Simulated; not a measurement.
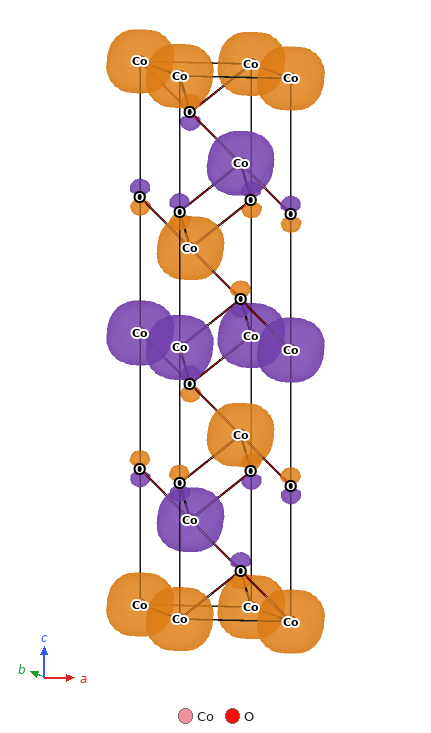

Figure 1: CoO. Isosurfaces of the spin density at +0.1 (orange) and −0.1 e/Å³ (purple), seen slightly off an axis. Sticks mark near contacts.

Space group R-3m; a cell that goes back to a database of computed crystals (as listed there, or changed since), not necessarily the ambient phase; computed pressure about −12 GPa in this cell; spin-polarised.

Computed with DFT PBEsol, scalar-relativistic, plane waves, PAW.

The density is the valence pseudo-density of a PAW calculation; it isn't the true density close to the nuclei.

```
CELL_PARAMETERS angstrom
1.50547 -2.60755 0.00000
1.50547 2.60755 0.00000
0.00000 0.00000 14.63956
ATOMIC_POSITIONS crystal
Co 0.00000 0.00000 0.00000
Co 0.66667 0.33333 0.33333
Co 0.33333 0.66667 0.66667
O 0.00000 0.00000 0.25000
O 0.66667 0.33333 0.58333
O 0.33333 0.66667 0.91667
Co 0.33333 0.66667 0.16667
Co 0.00000 0.00000 0.50000
Co 0.66667 0.33333 0.83333
O 0.66667 0.33333 0.08333
O 0.33333 0.66667 0.41667
O 0.00000 0.00000 0.75000
```

**Where is the spin, and how is it ordered?**

The largest spin moments sit on Co: +2.4 μB (×3) and −2.4 μB (×3) in one cell of 12 atoms: antiferromagnetic in this solution, which needn't be the ground state, with some nearest magnetic neighbours parallel and some opposed. The cell of the calculation (4 atoms) carries 0.0 μB of net spin moment.

Run time: a run of the PBEsol single point behind this (4 atoms in its input) needed 37 s on one thread of Intel Xeon 6975P-C (Granite Rapids), with a peak memory of 0.77 GiB. Launch command: `dft run input.yaml --threads 1 --pin off --max-ram 2560MiB --backend cpu --events-out ev --progress --plain --runs-dir out`. The host was shared, and the program was a development build.
